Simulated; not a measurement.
## PbSe: one change and its effect

System: PbSe (Fm-3m, 2 atoms in the cell).
Method of the first run: Kohn-Sham DFT of a periodic cell, PBEsol, built-in PAW, no spin polarisation.

The structure derives from an entry of the Crystallography Open Database. Text and figures count atoms from 1; the logs count them from 0 in places.

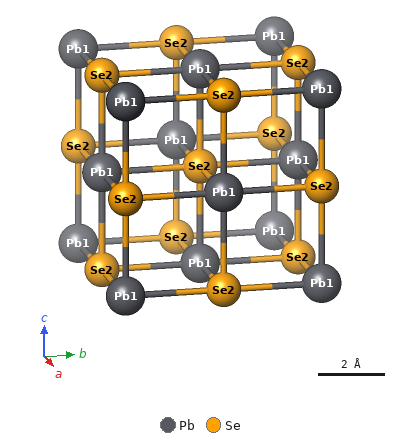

Fig. 1: The input geometry (ball-and-stick view of the cell 4 times as large as that of the calculation, set on its symmetry axes, seen slightly off an axis; atoms are numbered from 1 in the order of the input). Near neighbours in the crystal (not all of them lie inside the picture): Pb has 6 Se at 3.06 Å; Se has 6 Pb at 3.06 Å.

The input, the first run:
```yaml
crystal:
  lattice:
    - [0.0, 3.06065, 3.06065]
    - [3.06065, 0.0, 3.06065]
    - [3.06065, 3.06065, 0.0]
  atoms:
    - { symbol: Pb, position: [0.0, 0.0, 0.0] }
    - { symbol: Se, position: [0.5, 0.5, 0.5] }
hamiltonian:
  xc: pbesol
  pseudopotentials: { kind: paw }
kpoints:
  mp_grid: { grid: [8, 8, 8] }
scf:
  occupations: { method: fermi_dirac, width: 0.05 }
output:
  forces: true
  stress: true
relax:
  f_tol: 0.01
  max_steps: 40
  cell: { stress_tol: 0.05 }
```

Launched with:
```bash
dft run input.yaml --threads 2 --pin off --max-ram 5632MiB --backend cpu --events-out ev --progress --plain --runs-dir out
```

Hardware: 2 threads of Arm Neoverse V2, 24 GiB of memory available, shared host.

Output, shortened to warnings, some set-up lines, iterations and results (the first run):
```
Basis set: ecut = 420 eV, 1139 PW (Γ), exchange–correlation on 60×60×60 points (8 copies of the dense FFT grid, shifted against one another)
Symmetry: 48 space group operations
k-points: 29 of 512
Initial density: superposition of atomic densities (neutral atoms: chi_scale 0, normalization atom), corrected by the library's trained network
[...]
SCF iter   1: F=—  HF=-17180.218482 eV  |F-HF|=—  |Δ(HF+E_count)|=         —  Δρ=2.45e-3  dr2=6.60e-3  ethr=1.77e-3  ⟨swp⟩=6.0  Hψ=2647  notcnv=0
SCF iter   2: F=—  HF=-17180.215618 eV  |F-HF|=—  |Δ(HF+E_count)|=   2.86e-3  Δρ=1.16e-3  dr2=9.08e-4  ethr=2.20e-5  ⟨swp⟩=2.0  Hψ=1041  notcnv=0
SCF iter   3: F=—  HF=-17180.215346 eV  |F-HF|=—  |Δ(HF+E_count)|=   2.72e-4  Δρ=3.56e-4  dr2=5.07e-5  ethr=3.03e-6  ⟨swp⟩=3.0  Hψ=990  notcnv=0
SCF iter   4: F=—  HF=-17180.215354 eV  |F-HF|=—  |Δ(HF+E_count)|=   7.88e-6  Δρ=1.20e-4  dr2=3.89e-6  ethr=1.69e-7  ⟨swp⟩=2.9  Hψ=991  notcnv=0
SCF iter   5: F=—  HF=-17180.215357 eV  |F-HF|=—  |Δ(HF+E_count)|=   2.76e-6  Δρ=2.24e-5  dr2=2.52e-7  ethr=1.30e-8  ⟨swp⟩=2.0  Hψ=982  notcnv=0
[... 17 lines ...]
SCF iter   3: F=—  HF=-17180.216236 eV  |F-HF|=—  |Δ(HF+E_count)|=   3.13e-9  Δρ=1.18e-6  dr2=1.83e-10  ethr=7.05e-12  ⟨swp⟩=2.2  Hψ=712  notcnv=0
SCF iter   4: F=—  HF=-17180.216236 eV  |F-HF|=—  |Δ(HF+E_count)|=  3.42e-10  Δρ=2.19e-7  dr2=2.79e-11  ethr=1.00e-12  ⟨swp⟩=2.0  Hψ=841  notcnv=0
SCF iter   5: F=-17180.216236 eV  HF=-17180.216236 eV  |F-HF|=3.64e-12  |Δ(HF+E_count)|=  7.28e-12  Δρ=8.07e-8  dr2=1.89e-12  ethr=1.00e-12  ⟨swp⟩=5.6  Hψ=2322  notcnv=0
SCF 4 converged in 5 iterations: F = -17180.216236 eV  dr2 = 1.89e-12
relax step   4: F+E_penalty+E_count = -17180.21623638 eV  Δ(F+E_penalty+E_count) = +5.900e-5 eV  max|allowed force component| = 4.799e-30 eV/Å  Δτ_max = 0.0000 Å  P = -0.004 …
basis re-selected at this cell: Δ(F+E_penalty+E_count) = +5.900e-5 eV, ΔP = -0.000 GPa vs the last step (what re-selecting the basis moved, of the pressure what is left beyond the Pulay correction that the steps carried, after the strain that the cell walked since its last selection, with what the …
SCF converged after 5 iterations
Free energy (F): -17180.216236 eV
Harris-Foulkes:  -17180.216236 eV  (|F-HF|=3.64e-12)
Internal energy: -17180.215552 eV  (E = F + TS)
E sigma→0 (E₀):  -17180.215894 eV
Entropy (-TS):   -0.000684 eV (-0.342 meV/atom)
Fermi energy:    9.119402 eV
--- Per-component energies (eV) ---
  E_band       = -426.151855
  E_kinetic    = 406.227361
  E_local      = -3515.792247  (includes V_loc(G=0)·N_el)
  E_nonlocal   = -240.721810
  E_hartree    = 1634.807913
  E_xc         = -322.980227
  E_vxc        = -231.485150  (∫ρ·V_xc dr)
  E_paw        = -12121.430383  (= ΣΔE_a)
  E_vpaw       = -113.995254  (= ΣTr[D̂ρ^β])
  E_aug_tail   = -0.000571  (compensation charges beyond the density's cutoff)
  E_ewald      = -3021.396154
  E_core_change = 1.070567  (= ΣΔE_core)
  E_smearing   = -0.000684  (= −TS)
  E_closure    = 0.000000  (closes the sum)
  Σ components = -17180.216236   (vs F -17180.216236, Δ=0.00e0)
--- Forces (eV/Å), atoms counted from 1 ---
  atom   1  Pb    -0.00000000    -0.00000000    -0.00000000
  atom   2  Se     0.00000000     0.00000000    -0.00000000
  max |Σ_I F_I| component: 7.23e-30 eV/Å
--- Stress (GPa, compression-positive) ---
       -0.004057      -0.000000      -0.000000
       -0.000000      -0.004057      -0.000000
       -0.000000      -0.000000      -0.004057
  P = ⅓ Tr σ = -0.0041 GPa (-0.041 kbar)
--- Relaxed structure (3 steps of the walk, 3 accepted, 1 SCFs on fresh bases) ---
  F+E_penalty+E_count = -17180.21623638 eV   max|allowed force component| = 4.799e-30 eV/Å   (the final SCF, on the basis selected at the relaxed cell)
  cell:  # Å, volume = 56.7919 Å³
    - [4.585834829606031e-34, 3.0508352264100536, 3.0508352264100536]
    - [3.0508352264100536, 5.6049092361851485e-34, 3.0508352264100536]
    - [3.0508352264100536, 3.0508352264100536, 2.802454618092575e-34]
  atoms:
    - { symbol: Pb, position: [1.8025539737974157e-36, -2.2941596030106926e-36, -1.638685430728907e-36] }
    - { symbol: Se, position: [0.5, 0.5, 0.5] }
```

The second run used a changed input.

The two runs side by side:

| quantity | the first run | the second run |
| --- | --- | --- |
| outcome | converged | converged |
| free energy per atom (eV) | −8590.1081 | −8493.3291 |
| energy per atom, smearing taken to zero (eV) | −8590.1079 | −8493.3289 |
| pressure (GPa) | 0.00 | 0.00 |
| volume per atom (Å³) | 28.40 | 27.54 |
| largest force (eV/Å) | 0.000 | 0.000 |
| SCF iterations | 19 | 27 |
| irreducible k-points | 29 | 29 |
| wall time (shared host) | 2.9 s | 3.4 s |

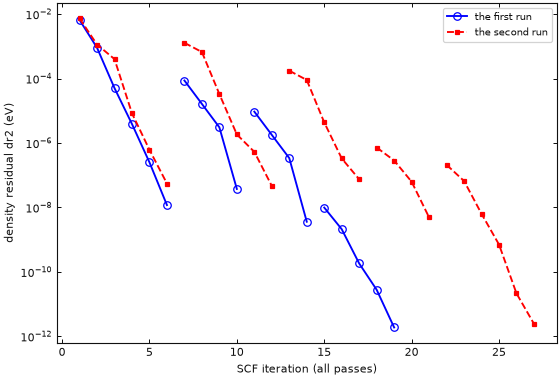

Fig. 2: Convergence of the two runs: density residual dr2 against the SCF iteration. A break in a curve parts two SCF passes. The first run takes 19 iterations in all, and the second run takes 27.

What was changed in the input?

The change (lines with − go, lines with + come):
```diff
-  xc: pbesol
+  xc: lda
```

The total energies belong to different methods, so their difference says nothing on which is more stable or more accurate. The volume per atom goes from 28.40 to 27.54 Å³. The functional changes from PBEsol to LDA. The SCF takes 27 iterations over all geometry steps against 19.

Output, shortened to warnings, some set-up lines, iterations and results (the second run):
```
Basis set: ecut = 420 eV, 1139 PW (Γ)
Symmetry: 48 space group operations
k-points: 29 of 512
Initial density: superposition of atomic densities (neutral atoms: chi_scale 0, normalization atom), corrected by the library's trained network
[...]
SCF iter   1: F=—  HF=-16986.646417 eV  |F-HF|=—  |Δ(HF+E_count)|=         —  Δρ=4.18e-3  dr2=7.36e-3  ethr=1.77e-3  ⟨swp⟩=6.0  Hψ=2658  notcnv=0
SCF iter   2: F=—  HF=-16986.642967 eV  |F-HF|=—  |Δ(HF+E_count)|=   3.45e-3  Δρ=2.00e-3  dr2=1.14e-3  ethr=2.45e-5  ⟨swp⟩=2.5  Hψ=1063  notcnv=0
SCF iter   3: F=—  HF=-16986.642756 eV  |F-HF|=—  |Δ(HF+E_count)|=   2.11e-4  Δρ=5.78e-4  dr2=4.03e-4  ethr=3.81e-6  ⟨swp⟩=2.0  Hψ=841  notcnv=0
SCF iter   4: F=—  HF=-16986.642624 eV  |F-HF|=—  |Δ(HF+E_count)|=   1.32e-4  Δρ=1.78e-4  dr2=8.37e-6  ethr=1.34e-6  ⟨swp⟩=2.6  Hψ=923  notcnv=0
SCF iter   5: F=—  HF=-16986.642624 eV  |F-HF|=—  |Δ(HF+E_count)|=   1.17e-7  Δρ=3.16e-5  dr2=6.17e-7  ethr=2.79e-8  ⟨swp⟩=2.0  Hψ=987  notcnv=0
[... 27 lines ...]
SCF iter   4: F=—  HF=-16986.658274 eV  |F-HF|=—  |Δ(HF+E_count)|=  1.67e-10  Δρ=1.56e-6  dr2=7.08e-10  ethr=2.12e-11  ⟨swp⟩=2.0  Hψ=780  notcnv=0
SCF iter   5: F=—  HF=-16986.658274 eV  |F-HF|=—  |Δ(HF+E_count)|=  1.96e-10  Δρ=1.97e-7  dr2=2.15e-11  ethr=2.36e-12  ⟨swp⟩=3.0  Hψ=943  notcnv=0
SCF iter   6: F=-16986.658274 eV  HF=-16986.658274 eV  |F-HF|=0.00e0  |Δ(HF+E_count)|=  1.46e-11  Δρ=5.82e-8  dr2=2.45e-12  ethr=1.00e-12  ⟨swp⟩=5.1  Hψ=2221  notcnv=0
SCF 5 converged in 6 iterations: F = -16986.658274 eV  dr2 = 2.45e-12
relax step   5: F+E_penalty+E_count = -16986.65827434 eV  Δ(F+E_penalty+E_count) = +3.250e-4 eV  max|allowed force component| = 1.525e-29 eV/Å  Δτ_max = 0.0000 Å  P = -0.005 …
basis re-selected at this cell: Δ(F+E_penalty+E_count) = +3.250e-4 eV, ΔP = -0.002 GPa vs the last step (what re-selecting the basis moved, of the pressure what is left beyond the Pulay correction that the steps carried, after the strain that the cell walked since its last selection, with what the …
SCF converged after 6 iterations
Free energy (F): -16986.658274 eV
Harris-Foulkes:  -16986.658274 eV  (|F-HF|=0.00e0)
Internal energy: -16986.657231 eV  (E = F + TS)
E sigma→0 (E₀):  -16986.657753 eV
Entropy (-TS):   -0.001044 eV (-0.522 meV/atom)
Fermi energy:    9.391532 eV
--- Per-component energies (eV) ---
  E_band       = -420.820483
  E_kinetic    = 408.204717
  E_local      = -3474.863133  (includes V_loc(G=0)·N_el)
  E_nonlocal   = -235.218059
  E_hartree    = 1617.046421
  E_xc         = -323.900216
  E_vxc        = -233.378774  (∫ρ·V_xc dr)
  E_paw        = -11927.509872  (= ΣΔE_a)
  E_vpaw       = -119.657512  (= ΣTr[D̂ρ^β])
  E_aug_tail   = -0.000513  (compensation charges beyond the density's cutoff)
  E_ewald      = -3052.556225
  E_core_change = 2.139649  (= ΣΔE_core)
  E_smearing   = -0.001044  (= −TS)
  E_closure    = 0.000000  (closes the sum)
  Σ components = -16986.658274   (vs F -16986.658274, Δ=0.00e0)
--- Forces (eV/Å), atoms counted from 1 ---
  atom   1  Pb    -0.00000000     0.00000000    -0.00000000
  atom   2  Se     0.00000000    -0.00000000     0.00000000
  max |Σ_I F_I| component: 2.00e-29 eV/Å
--- Stress (GPa, compression-positive) ---
       -0.004588      -0.000000      -0.000000
       -0.000000      -0.004588      -0.000000
       -0.000000      -0.000000      -0.004588
  P = ⅓ Tr σ = -0.0046 GPa (-0.046 kbar)
--- Relaxed structure (4 steps of the walk, 4 accepted, 1 SCFs on fresh bases) ---
  F+E_penalty+E_count = -16986.65827434 eV   max|allowed force component| = 1.525e-29 eV/Å   (the final SCF, on the basis selected at the relaxed cell)
  cell:  # Å, volume = 55.0704 Å³
    - [1.082766556990313e-33, 3.01969272388079, 3.01969272388079]
    - [3.01969272388079, 1.6305190505265886e-33, 3.01969272388079]
    - [3.01969272388079, 3.01969272388079, 2.4203017156254052e-34]
  atoms:
    - { symbol: Pb, position: [2.9496337752962784e-36, -3.9328450337289425e-36, -1.0487586756570498e-35] }
    - { symbol: Se, position: [0.49999999999999994, 0.49999999999999994, 0.49999999999999994] }
```

For both runs: Spin–orbit coupling is left out, which matters for Pb.
